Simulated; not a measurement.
# Single-point calculation, with input and output: H

H (P1, 4 atoms in the cell), computed with DFT PBE, scalar-relativistic, plane waves, PAW, no spin polarisation.

The structure derives from a Materials Project entry. Figures and captions count atoms from 1; the log counts them from 0 in places.

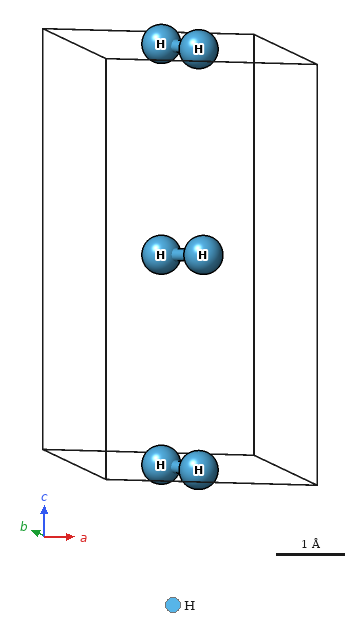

Figure 1. The input geometry (ball-and-stick view of the cell of the calculation, seen slightly off an axis). Near neighbours in the crystal (not all of them lie inside the picture): H has 1 H at 0.74 to 0.81 Å.

**Key numbers**

```tsv
quantity	value
outcome	converged
space group (tolerance 0.01 Å)	P1 (1)
electrons treated	4
free energy	−63.4459 eV
Fermi energy	−4.218 eV
gap on the k-point mesh	7.77 eV
pressure	−0.88 GPa
largest force (length of the vector)	1.772 eV/Å
hardware	1 thread of Arm Neoverse N1, 98 GiB of memory available, shared host
wall time	83 s
peak memory	0.5 GiB
```

**The input**
```yaml
crystal:
  lattice:
    - [1.64853186, -2.73168823, 0.0]
    - [1.64853186, 2.73168823, 0.0]
    - [0.0, 0.0, 6.31376862]
  atoms:
    - { symbol: H, position: [0.5678085, 0.4321915, 0.99951495] }
    - { symbol: H, position: [0.4321915, 0.5678085, 0.00048505] }
    - { symbol: H, position: [0.4321915, 0.5678085, 0.49951495] }
    - { symbol: H, position: [0.5894957419, 0.4292592481, 0.5111346858] }
basis:
  ecutwfc: 420
  fft_grid_basis: typed
kpoints:
  mp_grid: { grid: [12, 12, 6] }
hamiltonian:
  xc: pbe
  pseudopotentials: { kind: paw }
scf:
  occupations: { method: gaussian, width: 0.05 }
output:
  forces: true
  stress: true
  eigenvalues: true
  bader: true
  write_density: true
  volumetric_format: npy
```

Run as:
```bash
dft run input.yaml --threads 1 --pin off --max-ram 2560MiB --backend cpu --events-out ev --progress --plain --runs-dir out
```

**The program's output**
```
Engine: dft, aarch64-unknown-linux-gnu
Pseudopotentials: kind: paw
Pseudopotential: H, paw, valence charge 1, recommended cutoff 420 eV (normal), H.paw
Functional definition: PBE
  parameter kappa = 0.804
  parameter beta = 0.06672455060314922
  exchange = pbe_x(kappa = kappa, mu = beta*pi^2/3)
  correlation = pbe_c(beta = beta)
Crystal: 4 atoms, lattice volume = 56.865 Å³
Basis set: ecut = 420 eV, 1113 PW (Γ), exchange–correlation on 48×48×90 points (8 copies of the dense FFT grid, shifted against one another)
Bands: 6, of which v1, the nominal top of the filled ones, is band 2 counted from 1 (1 counted from 0)
Symmetry: 1 space group operations
Space group: P1 (ITA 1), of the structure as read, at distance tolerance 3.8e-5 Å
k-points: 436 of 864 (time reversal used)
Non-local potential: H, projectors of the file, l = 0: 2, l = 1: 1
PAW form: soft (Blöchl's): semilocal exchange-correlation on the pseudo side does not see the compensation charge
PAW one-centre angular grid: H, 110 points (default); XC on 64 Gauss nodes
Initial density: superposition of atomic densities (neutral atoms: chi_scale 0, normalization atom), corrected by the library's trained network
Initial wavefunctions: pseudopotential atomic-orbital guess
Functional: x = pbe(κ = 0.804, μ = 0.2195149727645171), c = pbe(β = 0.06672455060314922)
SCF iter   1: F=—  HF=-63.445791 eV  |F-HF|=—  |Δ(HF+E_count)|=         —  Δρ=6.18e-4  dr2=2.27e-4  ethr=1.77e-3  ⟨swp⟩=3.2  Hψ=20630  notcnv=0
preconditioner: auto → none  [insulator: Δε(μ)=7.760 eV  Ē_g=12.665 eV  σ=0.050 eV  W_gap=1.00  n_scr=2 (ndim 8)  ℏωp=9.8 eV  f_vac=0.137  D(μ)=0.00/eV (n_scr^D=0)  ε∞_Penn≈1.6]
SCF iter   2: F=—  HF=-63.445775 eV  |F-HF|=—  |Δ(HF+E_count)|=   1.54e-5  Δρ=3.13e-4  dr2=3.81e-5  ethr=5.69e-6  ⟨swp⟩=2.0  Hψ=8637  notcnv=0
SCF iter   3: F=—  HF=-63.445904 eV  |F-HF|=—  |Δ(HF+E_count)|=   1.29e-4  Δρ=6.83e-5  dr2=1.46e-6  ethr=9.52e-7  ⟨swp⟩=2.2  Hψ=4170  notcnv=0
iter 4 did not close the SCF: its close was put off for the readings that it lacked (scf_convergence_deferred on its scf_iter line)
SCF iter   4: F=-63.445915 eV  HF=-63.445915 eV  |F-HF|=6.28e-8  |Δ(HF+E_count)|=   1.12e-5  Δρ=5.53e-6  dr2=7.08e-9  ethr=3.65e-8  ⟨swp⟩=2.0  Hψ=3488  notcnv=0
iter 5 did not close the SCF: its close was put off for the readings that it lacked (scf_convergence_deferred on its scf_iter line)
SCF iter   5: F=-63.445915 eV  HF=-63.445915 eV  |F-HF|=7.09e-10  |Δ(HF+E_count)|=   6.67e-8  Δρ=5.93e-7  dr2=1.18e-10  ethr=1.77e-10  ⟨swp⟩=2.0  Hψ=3488  notcnv=0
SCF iter   6: F=-63.445915 eV  HF=-63.445915 eV  |F-HF|=1.04e-12  |Δ(HF+E_count)|=  7.70e-10  Δρ=7.79e-8  dr2=4.03e-12  ethr=2.96e-12  ⟨swp⟩=1.0  Hψ=7412  notcnv=0
SCF 1 converged in 6 iterations: F = -63.445915 eV  dr2 = 4.03e-12
  greatest PAW one-centre occupation: 0.375 electrons in one spin orbital (limit 2), on the H atom at site 1 (counted from 0), in its partial waves of l = 0
SCF converged after 6 iterations
Free energy (F): -63.445915 eV
Harris-Foulkes:  -63.445915 eV  (|F-HF|=1.04e-12)
Internal energy: -63.445915 eV  (E = F + TS)
E sigma→0 (E₀):  -63.445915 eV
Fermi energy:    -4.217828 eV
--- Per-component energies (eV) ---
  E_band       = -35.805245
  E_kinetic    = 52.735862
  E_local      = -93.118994  (includes V_loc(G=0)·N_el)
  E_nonlocal   = 6.562263
  E_hartree    = 22.764872
  E_xc         = -34.863924
  E_vxc        = -44.783540  (∫ρ·V_xc dr)
  E_paw        = -2.202863  (= ΣΔE_a)
  E_vpaw       = -2.725674  (= ΣTr[D̂ρ^β])
  E_aug_tail   = -0.004913  (compensation charges beyond the density's cutoff)
  E_ewald      = -15.318218
  E_smearing   = -0.000000  (= −TS)
  E_closure    = -0.000000  (closes the sum)
  Σ components = -63.445915   (vs F -63.445915, Δ=0.00e0)
--- Forces (eV/Å), atoms counted from 1 ---
  atom   1  H     -0.00018475    -0.31571432     0.00013254
  atom   2  H      0.00006009     0.31618839     0.00449254
  atom   3  H      0.06868676    -1.76358295     0.15360293
  atom   4  H     -0.06856214     1.76311085    -0.15824492
  max |Σ_I F_I| component: 1.69e-5 eV/Å
--- Stress (GPa, compression-positive) ---
        0.287931       0.149611      -0.014273
        0.149611      -3.152794       0.365120
       -0.014273       0.365120       0.230133
  P = ⅓ Tr σ = -0.8782 GPa (-8.782 kbar)
--- Band table (eV; the first three rows and the last of 436) ---
  k-point 0: bands = ["-10.1793", "-9.4240", "0.8822", "4.1139", "7.7363", "8.7170"]
  k-point 1: bands = ["-10.1394", "-9.4770", "1.0788", "3.8866", "7.7586", "8.6838"]
  k-point 2: bands = ["-10.0322", "-9.6097", "1.6275", "3.2614", "7.8052", "8.6196"]
  k-point 435: bands = ["-8.6245", "-8.2380", "0.1656", "0.6542", "6.4387", "6.5158"]
--- Bader charges: 4 sites ---
  site symbol  charge [e]  shift [e]
     0      H     -0.0001     0.0000
     1      H     -0.0003     0.0000
     2      H      0.0003     0.0000
     3      H      0.0001     0.0000
  estimated error of the sums over rays = 4.2e-5 e
```

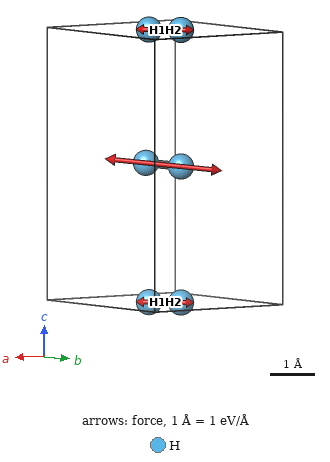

Figure 2. Forces on the atoms as red arrows (ball-and-stick view of the cell of the calculation, seen at an oblique angle; atoms are numbered from 1 in the order of the input). The largest act on H3, H4 (1.77 eV/Å). The geometry is not a stationary point of this energy.

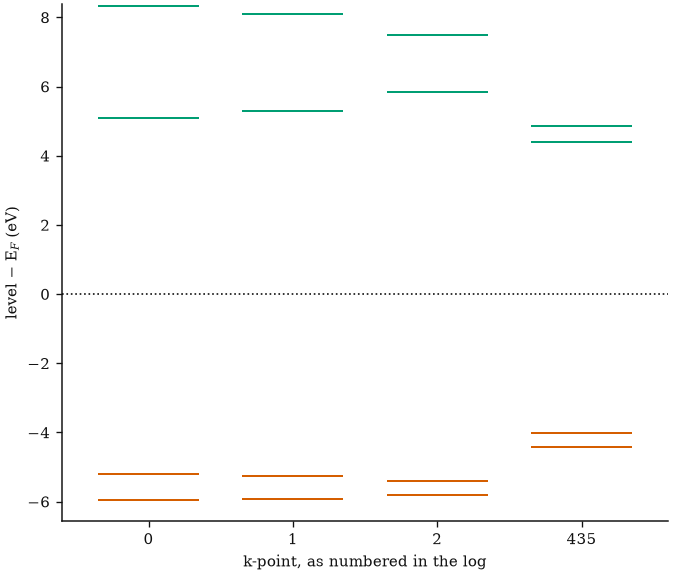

Figure 3. Kohn–Sham levels near the Fermi level (dotted) at the few k-points that the log prints; levels within 0.02 eV of each other stand side by side. Among these points the highest filled and lowest empty levels are 8.40 eV apart; the gap on the full mesh, 7.77 eV, has an edge at a point that isn't printed.
